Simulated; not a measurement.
# SnO: single-point calculation (part 2 of 2)

Continued. System: SnO (P4/nmm, 32 atoms in the cell). Method: DFT PBE+D3(BJ), scalar-relativistic, plane waves, PAW, no spin polarisation; cutoff 420 eV, 4×4×4 k-mesh, Gaussian smearing of 0.1 eV. The structure derives from an entry of the Crystallography Open Database.

Log, continued
```
  k-point 2: bands = ["-12.0153", "-11.9607", "-11.9607", "-11.9607", "-11.9607", "-11.9508", "-11.9508", "-11.8841", "-11.8841", "-11.8841", "-11.8841", "-11.7892", "-11.7892", "-11.7892", "-11.7892", "-11.6206", "-11.6174", "-11.6174", "-11.6084", "-11.6084", "-11.6084", "-11.6084", "-11.6051", "-11.6051", "-11.6051", "-11.6051", "-11.6025", "-11.6025", "-11.5954", "-11.5954", "-11.5954", "-11.5954", "-11.5853", "-11.5851", "-11.5851", "-11.5851", "-11.5851", "-11.5840", "-11.5840", "-11.5840",
      "-11.5840", "-11.5742", "-11.5742", "-11.5742", "-11.5742", "-11.5694", "-11.5625", "-11.5625", "-11.5354", "-11.5354", "-11.5354", "-11.5354", "-11.5318", "-11.5291", "-11.5291", "-11.5291", "-11.5291", "-11.5256", "-11.5256", "-11.5256", "-11.5256", "-11.5208", "-11.5208", "-11.5208", "-11.5208", "-11.5186", "-11.5105", "-11.5105", "-11.5105", "-11.5105", "-11.5059", "-11.5059", "-11.5059", "-11.5059", "-11.5018", "-11.5018", "-11.4931", "-11.4931", "-11.4893", "-11.4893",
      "-10.0657", "-9.2477", "-9.2477", "-9.2477", "-9.2477", "-8.6832", "-8.6832", "-8.6832", "-8.6832", "-8.4509", "-8.4509", "-8.0067", "-8.0067", "-8.0067", "-8.0067", "-7.5599", "1.0398", "1.0398", "1.3911", "1.3911", "1.3911", "1.3911", "1.9351", "2.5268", "2.5268", "2.5268", "2.5268", "3.0062", "3.0062", "3.0062", "3.0062", "3.4731", "3.4731", "3.4731", "3.4731", "3.8529", "3.8529", "3.8895", "4.9013", "4.9013",
      "4.9965", "4.9965", "4.9965", "4.9965", "5.2432", "5.2432", "5.2432", "5.2432", "5.3127", "5.3127", "5.3127", "5.3127", "5.5334", "5.5334", "5.5334", "5.5334", "6.5664", "6.8719", "6.8719", "7.2557", "7.2557", "7.2557", "7.2557", "7.4086", "7.4086", "7.4086", "7.4086", "7.4668", "7.4668", "7.4668", "7.4668", "7.5232", "7.5232", "7.8955", "7.8955", "8.3701", "8.3701", "8.3701", "8.3701", "9.8078",
      "10.1566", "10.1566", "11.8210", "11.8210", "11.8210", "11.8210", "11.9052", "12.3879", "12.3879", "12.3879", "12.3879", "13.1209", "13.1209", "13.1209", "13.1209", "13.6541", "13.6541", "13.6541", "13.6541", "13.9778", "13.9778", "14.6028", "14.6764", "14.6764", "15.3246", "15.3246", "15.3246", "15.3246", "15.6256", "15.6256", "15.6256", "15.6256"]
  k-point 10: bands = ["-11.9944", "-11.9845", "-11.9627", "-11.9627", "-11.9590", "-11.9269", "-11.9269", "-11.9250", "-11.9140", "-11.8668", "-11.8668", "-11.8546", "-11.7898", "-11.7898", "-11.6975", "-11.6360", "-11.6250", "-11.6233", "-11.6233", "-11.6201", "-11.6201", "-11.6165", "-11.6165", "-11.6047", "-11.6011", "-11.5954", "-11.5953", "-11.5922", "-11.5922", "-11.5904", "-11.5897", "-11.5883", "-11.5883", "-11.5880", "-11.5878", "-11.5869", "-11.5860", "-11.5834", "-11.5808", "-11.5808",
      "-11.5800", "-11.5773", "-11.5773", "-11.5767", "-11.5767", "-11.5665", "-11.5641", "-11.5597", "-11.5531", "-11.5460", "-11.5419", "-11.5419", "-11.5396", "-11.5384", "-11.5371", "-11.5370", "-11.5352", "-11.5273", "-11.5273", "-11.5263", "-11.5210", "-11.5146", "-11.5114", "-11.5114", "-11.5094", "-11.5094", "-11.5058", "-11.5058", "-11.5044", "-11.5044", "-11.5011", "-11.5009", "-11.4996", "-11.4995", "-11.4995", "-11.4968", "-11.4955", "-11.4955", "-11.4924", "-11.4863",
      "-9.9660", "-9.5849", "-9.2447", "-9.2447", "-8.9860", "-8.8856", "-8.8856", "-8.4770", "-8.4175", "-8.4175", "-8.3789", "-8.1915", "-8.0770", "-8.0770", "-7.8501", "-7.5964", "0.8418", "1.1951", "1.3079", "1.4511", "1.8264", "1.8264", "1.9887", "1.9887", "2.0466", "2.0816", "2.6615", "2.6615", "2.7636", "2.7636", "3.0531", "3.8739", "3.9640", "4.0810", "4.1354", "4.1354", "4.2292", "4.2292", "4.2535", "4.4316",
      "4.5166", "4.7456", "4.7751", "4.7751", "5.2266", "5.2266", "5.3266", "5.3266", "5.3916", "5.5972", "5.5972", "5.7918", "5.7918", "5.8470", "5.9169", "5.9169", "5.9607", "6.0160", "6.0540", "6.2647", "6.3539", "6.9242", "7.1033", "7.1033", "7.1390", "7.2276", "7.3275", "7.3378", "7.3557", "7.5020", "7.6089", "7.8467", "8.1392", "8.1392", "8.2779", "8.2779", "8.7822", "8.9445", "8.9445", "9.6081",
      "11.0875", "11.8697", "11.9977", "11.9977", "12.1071", "12.2002", "12.2002", "12.2665", "12.3157", "12.3999", "12.4629", "12.7217", "13.0348", "13.0348", "13.2130", "13.2130", "13.4821", "13.6769", "13.8562", "14.2322", "14.2322", "14.2570", "14.2985", "14.3146", "14.3604", "14.4302", "14.4302", "14.6948", "14.6948", "14.9422", "15.4752", "15.4952"]
```

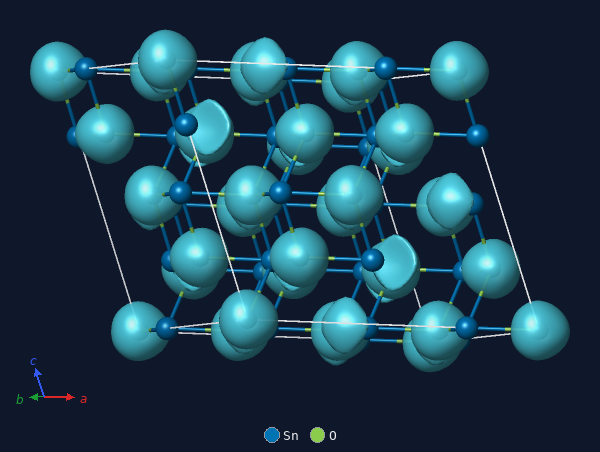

Isosurface of the ELF at 0.6 (cyan), seen at an oblique angle. Only the valence region is drawn (cores and ρ < 0.01 e/Å³ removed). Sticks mark near contacts. The outline is the calculation cell. Profiles from the grid: Sn–O (2.24 Å): the ELF is about 0.20 at the midpoint. In a PAW calculation such maps are meaningful between the atoms, not at the nuclei.

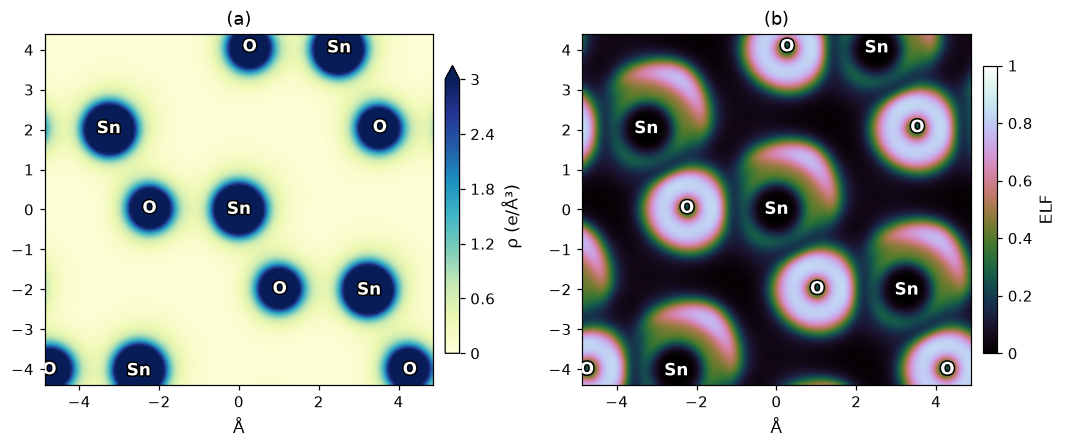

(a) valence charge density (pseudo); (b) ELF on the (001) plane of the calculation cell. The plane passes through Sn and O nuclei. Sn–O (2.24 Å): the density is about 0.45 e/Å³ at the midpoint; the ELF is about 0.20 at the midpoint. Away from the nuclei the density in this plane falls to 0.02 e/Å³ at its lowest.

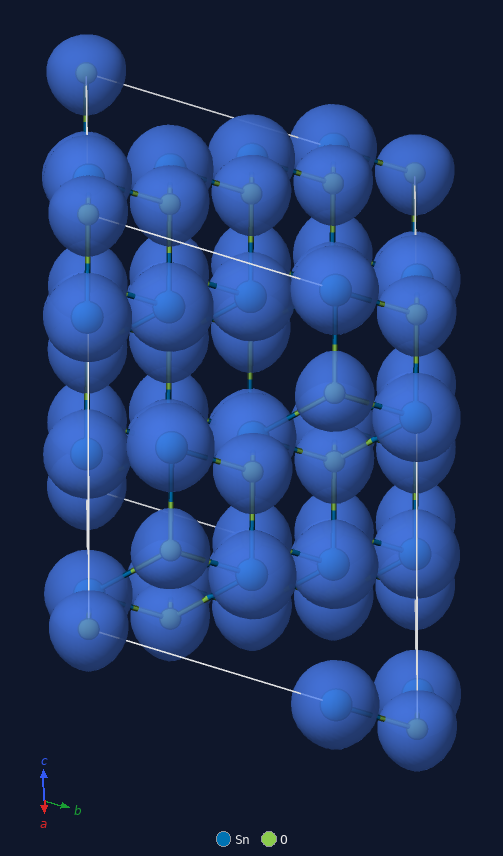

Isosurface of the valence charge density (pseudo) at 0.6 e/Å³ (blue), seen at an oblique angle. Sticks mark near contacts. The outline is the calculation cell. At this value the density breaks into separate islands; it holds about 75 % of the electrons treated as valence (semicore included). It is pinched off along the Sn–O (2.24 Å) contacts. On the grid the lowest density along these lines, outside the cores, is 0.45 e/Å³ (Sn–O, 2.24 Å).

This output came from the following input.

Input file
```yaml
crystal:
  lattice:
    - [0.0, 7.6731101714, 4.7594503434]
    - [0.0, -7.6731101714, 4.7594503434]
    - [7.6731101714, 0.0, -4.7594503434]
  atoms:
    - { symbol: Sn, position: [0.4967339968, 0.9967339968, 0.25] }
    - { symbol: Sn, position: [0.2467339968, 0.2467339968, 0.25] }
    - { symbol: Sn, position: [0.7467339968, 0.7467339968, 0.25] }
    - { symbol: Sn, position: [0.9967339968, 0.4967339968, 0.25] }
    - { symbol: Sn, position: [0.2467339968, 0.7467339968, 0.75] }
    - { symbol: Sn, position: [0.4967339968, 0.4967339968, 0.75] }
    - { symbol: Sn, position: [0.9967339968, 0.9967339968, 0.75] }
    - { symbol: Sn, position: [0.7467339968, 0.2467339968, 0.75] }
    - { symbol: Sn, position: [0.7532660032, 0.0032660032, 0.0] }
    - { symbol: Sn, position: [0.5032660032, 0.2532660032, 0.0] }
    - { symbol: Sn, position: [0.0032660032, 0.7532660032, 0.0] }
    - { symbol: Sn, position: [0.2532660032, 0.5032660032, 0.0] }
    - { symbol: Sn, position: [0.5032660032, 0.7532660032, 0.5] }
    - { symbol: Sn, position: [0.7532660032, 0.5032660032, 0.5] }
    - { symbol: Sn, position: [0.2532660032, 0.0032660032, 0.5] }
    - { symbol: Sn, position: [0.0032660032, 0.2532660032, 0.5] }
    - { symbol: O, position: [0.25, 0.75, 0.0] }
    - { symbol: O, position: [0.0, 0.0, 0.0] }
    - { symbol: O, position: [0.5, 0.5, 0.0] }
    - { symbol: O, position: [0.75, 0.25, 0.0] }
    - { symbol: O, position: [0.0, 0.5, 0.5] }
    - { symbol: O, position: [0.25, 0.25, 0.5] }
    - { symbol: O, position: [0.75, 0.75, 0.5] }
    - { symbol: O, position: [0.5, 0.0, 0.5] }
    - { symbol: O, position: [0.5, 0.75, 0.25] }
    - { symbol: O, position: [0.25, 0.0, 0.25] }
    - { symbol: O, position: [0.75, 0.5, 0.25] }
    - { symbol: O, position: [0.0, 0.25, 0.25] }
    - { symbol: O, position: [0.25, 0.5, 0.75] }
    - { symbol: O, position: [0.5, 0.25, 0.75] }
    - { symbol: O, position: [0.0, 0.75, 0.75] }
    - { symbol: O, position: [0.75, 0.0, 0.75] }
basis:
  ecutwfc: 420
  xc_grid: 2
kpoints:
  mp_grid: { grid: [4, 4, 4], shift: [0.5, 0.5, 0.5] }
hamiltonian:
  xc: pbe
  dispersion: d3bj
scf:
  occupations: { method: gaussian, width: 0.1 }
output:
  forces: true
  stress: true
  eigenvalues: true
  write_density: true
  write_potential: true
  elf: true
  volumetric_format: npy
```

Command:
```bash
dft run input.yaml --threads 8 --pin off --max-ram 22528MiB --backend cpu --events-out ev --progress --plain --runs-dir out
```

Key numbers

```csv
quantity,value
outcome,converged
space group (tolerance 0.01 Å),P4/nmm (129)
electrons treated,320
free energy,−105474.4769 eV
Fermi energy,10.005 eV
gap on the k-point mesh,0.17 eV
pressure,0.02 GPa
largest force (length of the vector),0.008 eV/Å
hardware,"8 threads of Intel Xeon @ 2.50GHz (Skylake/Cascade Lake), 32 GiB of memory available, shared host"
wall time,13 s (CPU time 98 s)
peak memory,4.3 GiB
```
